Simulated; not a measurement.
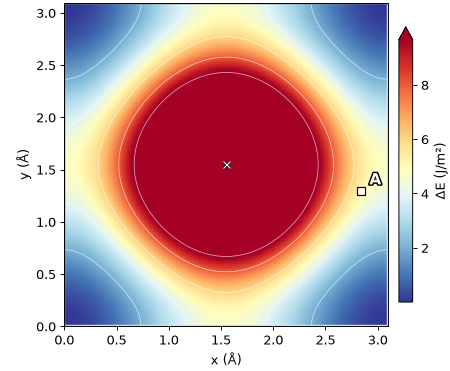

Al2Ru (I4/mmm, No. 139; 9 atoms in the cell). Gamma surface: rigid slide across a plane, one fault a cell; the plane is (0 0 1) of the conventional cell, and the faces at the cut hold Al and Al. Places are given modulo a cell vector. The map is drawn in real space over the plane of the slide. Nothing is relaxed (rigid halves, spacing across the cut fixed). Grid: 12 × 12 points; 27 points were computed and 116 follow by symmetry. At 1 point there is no value (left out of the scan, as a rule where atoms come close). All energies are given in J/m² relative to the lowest grid point. Theory: DFT LDA, scalar-relativistic, plane waves, PAW. Settings: cutoff 420 eV, k-mesh 13×13×3 in the order of the run's cell vectors, gaussian smearing 0.15 eV, no spin polarisation.

In the figure: a smooth colour map with a few white contour lines, crosses at grid points without a value, the outline of one cell of the plane, one colour for all values above the top of the scale, the point A. Between grid points the surface is interpolated.

> Is A at rest? If not, where is it pushed?

A, at (11/12, 5/12) of the cell vectors, is not a stationary point. The computed force is 4 eV/Å in the plane, pointing down and right in the picture (components 3.6 and −1.8 eV/Å, for the cell of 9.60 Å², or 6.7 J/m² for each Å).

PAW datasets: the set soft_1.

Time and hardware: the run behind this (9 atoms in its input) took 7.5 min on 4 threads of AMD EPYC 7R43 (Zen 3). Command: `dft run input.yaml --threads 4 --pin off --max-ram 8192MiB --backend cpu --events-out ev --progress --plain --runs-dir out`. The host was shared with other jobs. The program was a development build.
